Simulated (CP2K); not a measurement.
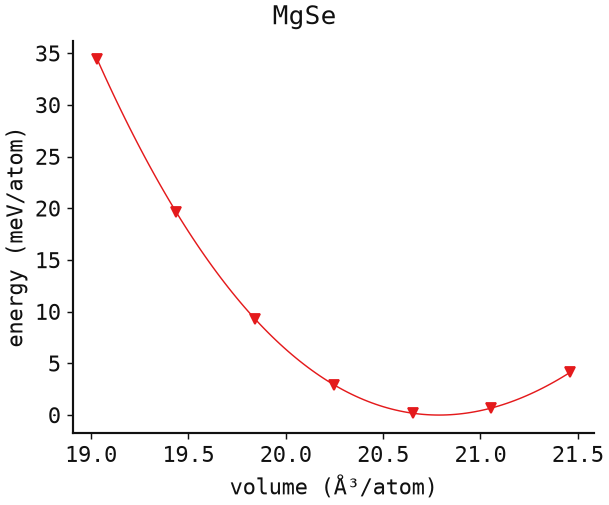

The picture above shows the energy against volume for MgSe, space group Fm-3m (No. 225).

The given structure:
```
CELL_PARAMETERS angstrom
3.85444 0.00000 0.00000
1.92722 3.33804 0.00000
1.92722 1.11268 3.14714
ATOMIC_POSITIONS crystal
Se 0.50000 0.50000 0.50000
Mg 0.00000 0.00000 0.00000
```

Computed with CP2K 2026.2: DFT in Gaussian orbitals with a plane-wave density, no spin polarisation; energies at scaled volumes of the given cell, shape and fractions fixed, counted from the fit's minimum, third-order Birch-Murnaghan fit. Level: r2SCAN.

- k mesh: 8×8×8
- occupations: Fermi–Dirac
- smearing width: 0.05 eV
- potentials: GTH SCAN with UZH TZVP basis
- density cutoff: 19050 eV
- program settings: ngrids 5, basis sets Se TZVP-MOLOPT-SCAN-GTH-q6, basis sets Mg TZVP-MOLOPT-SCAN-GTH-q10, cutoff ry 1400 Ry, rel cutoff ry 60 Ry

From this curve and the settings, what does the calculation give for the pressure at the same points?

The pressure falls from 6.78 GPa at volume 19.03 Å³/atom to −1.91 GPa at 21.46 Å³/atom, and changes sign near 20.79 Å³/atom.

```json
{"volume (Å³/atom)": "19.03", "pressure (GPa)": "6.78"}
{"volume (Å³/atom)": "19.44", "pressure (GPa)": "4.94"}
{"volume (Å³/atom)": "19.84", "pressure (GPa)": "3.28"}
{"volume (Å³/atom)": "20.25", "pressure (GPa)": "1.78"}
{"volume (Å³/atom)": "20.65", "pressure (GPa)": "0.43"}
{"volume (Å³/atom)": "21.06", "pressure (GPa)": "-0.80"}
{"volume (Å³/atom)": "21.46", "pressure (GPa)": "-1.91"}
```

Time and hardware: the r2SCAN equation of state behind this (2 atoms in its input) took 3.9 min (wall time) on one thread of Intel Xeon 6975P-C (Granite Rapids). The host was shared with other jobs.
